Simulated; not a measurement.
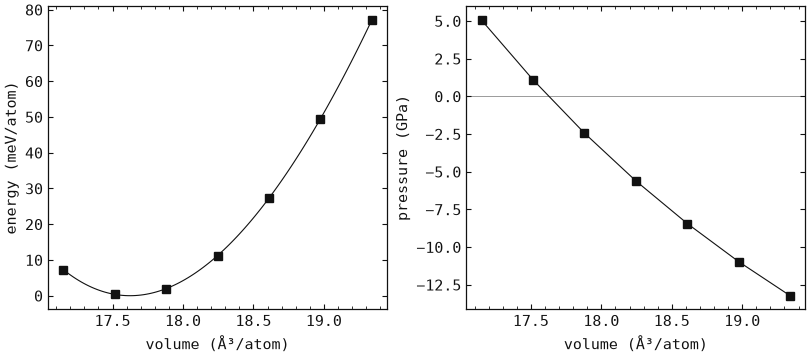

Plotted: energy and pressure against volume for WS₂, space group P6_3/mmc (No. 194).

Cell as given: a = 3.180 Å, b = 3.180 Å, c = 12.500 Å, α = 90.00°, β = 90.00°, γ = 120.00°; 6 atoms.

Method: plane-wave DFT, no spin polarisation; energies at scaled volumes of the given cell, shape and fractions fixed, counted from the fit's minimum, third-order Birch-Murnaghan fit. Level: LDA.

```csv
setting,value
k mesh,10×10×3
occupations,Fermi–Dirac
smearing width,0.05 eV
potentials,JTH PAW LDA
wave cutoff,1290 eV
density cutoff,6450 eV
```

What equilibrium volume and bulk modulus follow from the curve?

Answer. A third-order Birch–Murnaghan fit gives V0 = 17.62 Å³/atom, B0 = 175 GPa and B′ = 4.4.

What does the pressure do across the range?

Answer. It falls from 5.05 GPa at volume 17.15 Å³/atom to −13.23 GPa at 19.34 Å³/atom, and changes sign near 17.63 Å³/atom.

Caveats: the atomic fractions, and in a volume scan the shape, are frozen while scaling, which makes layered, chain and framework solids too stiff.

Run time: the LDA equation of state behind this (6 atoms in its input) needed 84 s (wall time) on 2 threads of Arm Neoverse V2. The host was shared, so the time is rough. The program was a development build.
